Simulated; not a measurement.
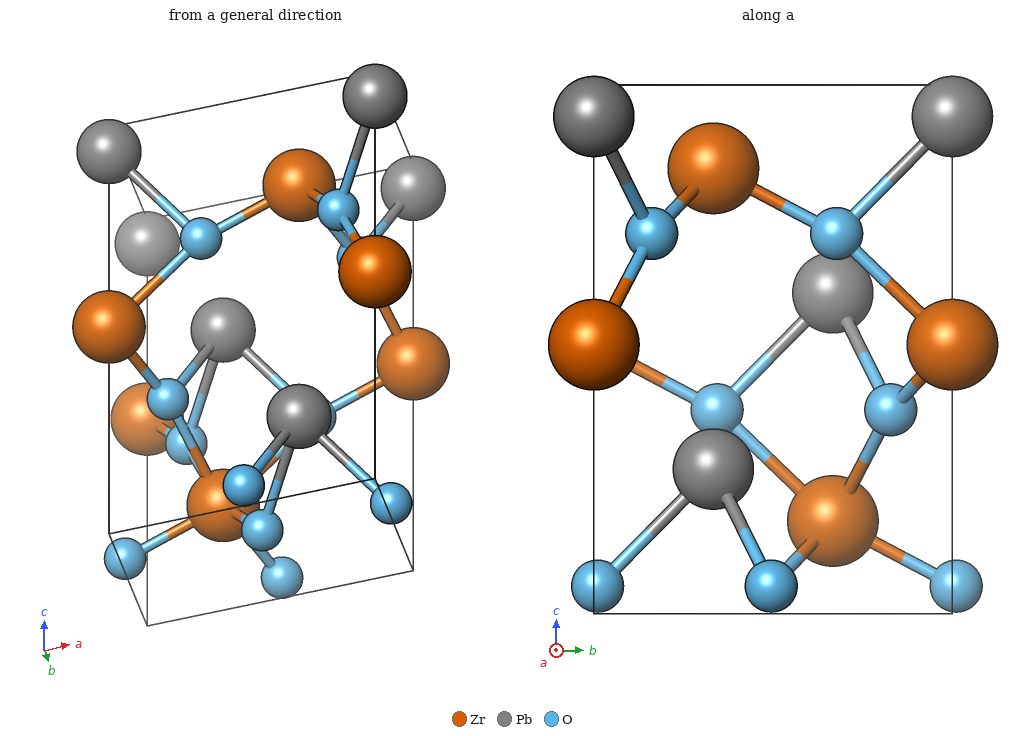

A ball-and-stick rendering, viewed from a general direction and along the a axis. The conventional unit cell is outlined; an atom on or near a face, edge or corner is repeated at each equivalent position.

Pairs joined by sticks: O–Pb up to 2.76 Å, O–Zr up to 2.58 Å (cut-off distances).

### Count the atoms and give the formula.

ZrPbO3. The cell holds 3 Zr, 3 Pb, 9 O, counting shared atoms by their share.

### Lattice type?

Rhombohedral (trigonal R) lattice; the crystal system is trigonal.

### Space group?

R3m (No. 160), with Zr on 3a, Pb on 3a and O on 9b.

### Describe the environment of the Zr atoms.

Each Zr has six O in a distorted octahedral arrangement. Some metal-metal contacts may not be counted.

### What is the coordination of Pb?

Three O in a trigonal pyramidal arrangement. Some metal-metal contacts may not be counted.

### What extended units do the bonds make?

The bonds build a three-dimensional framework.

The cell started as a structure based on an entry of the Crystallography Open Database. It was relaxed at fixed volume with DFT PBE, scalar-relativistic, plane waves, PAW.

At this level of theory the cell isn't at rest (stretched, at -8 GPa), so its distances can differ from those at equilibrium, the more so the softer the solid.

Cost: the PBE fixed-volume relaxation behind this (5 atoms in its input) needed 52 s of wall time on one thread of Arm Neoverse V2, with a peak memory of 0.37 GiB. The command was `dft run input.yaml --threads 1 --pin off --max-ram 2560MiB --backend cpu --events-out ev --progress --plain --runs-dir out`. The host was shared, so the time is rough. The program was a development build.
